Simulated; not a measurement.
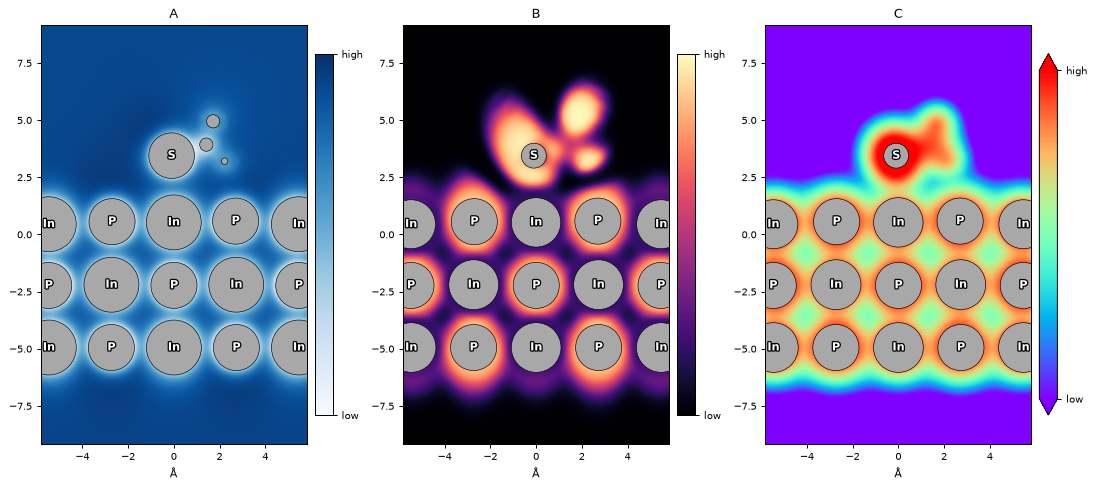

In₁₂P₁₂H₄CS (slab): 3 fields on the (110) plane of the calculation cell, a cut from vacuum to vacuum, with unlabelled colour scales. Grey discs cover the atomic cores.

These are results of DFT PBE+D3(BJ), scalar-relativistic, plane waves, PAW, not measurements.

```xyz
30
Lattice="7.7337 0.0000 0.0000 0.0000 7.7337 0.0000 0.0000 0.0000 25.2812" Properties=species:S:1:pos:R:3 pbc="T T T"
In    1.9334    1.9334    8.0000
In    1.9334    5.8003    8.0000
In    5.8003    1.9334    8.0000
In    5.8003    5.8003    8.0000
P     3.8669    3.8669    8.0000
P     3.8669    0.0000    8.0000
P     0.0000    3.8669    8.0000
P     0.0000    0.0000    8.0000
In    3.8653    3.8591   10.7465
In    3.8739    7.7302   10.7650
In    7.7290    3.8688   10.7655
In    0.0011    0.0100   10.7483
P     5.8056    5.8007   10.7190
P     5.8047    1.9323   10.7185
P     1.9278    5.8032   10.7137
P     1.9319    1.9330   10.7200
In    5.7983    5.7921   13.3816
In    5.7852    1.9241   13.4731
In    1.9288    5.8008   13.3919
In    1.9387    1.9342   13.3879
P     0.0506    0.1002   13.5285
P     7.7006    3.9747   13.5755
P     3.9021    7.6177   13.5527
P     3.8203    3.7773   13.5027
C     6.2356    0.3618   16.8737
S     5.7861    2.0587   16.3905
H     6.6374    0.3435   17.8917
H     5.3056    7.5177   16.8259
H     6.9512    7.6823   16.1504
H     7.0418    2.5659   16.2980
```

Q: Match the panels to the quantities (electron localisation function, electrostatic potential energy of an electron and valence pseudo-density).

A: Panel A: electrostatic potential energy of an electron (low next to the atoms, rising into the space between them). Panel B: electron localisation function. Panel C: valence pseudo-density.

Cost: the PBE+D3(BJ) relaxation behind this (30 atoms in its input) needed 8.3 min on 4 threads of Intel Xeon 6975P-C (Granite Rapids), with a peak memory of 4.3 GiB. Launch command: `dft run input.yaml --threads 4 --pin off --max-ram 10240MiB --backend cpu --events-out ev --progress --plain --runs-dir out`. The host was shared, so the time is rough. The program was a development build.
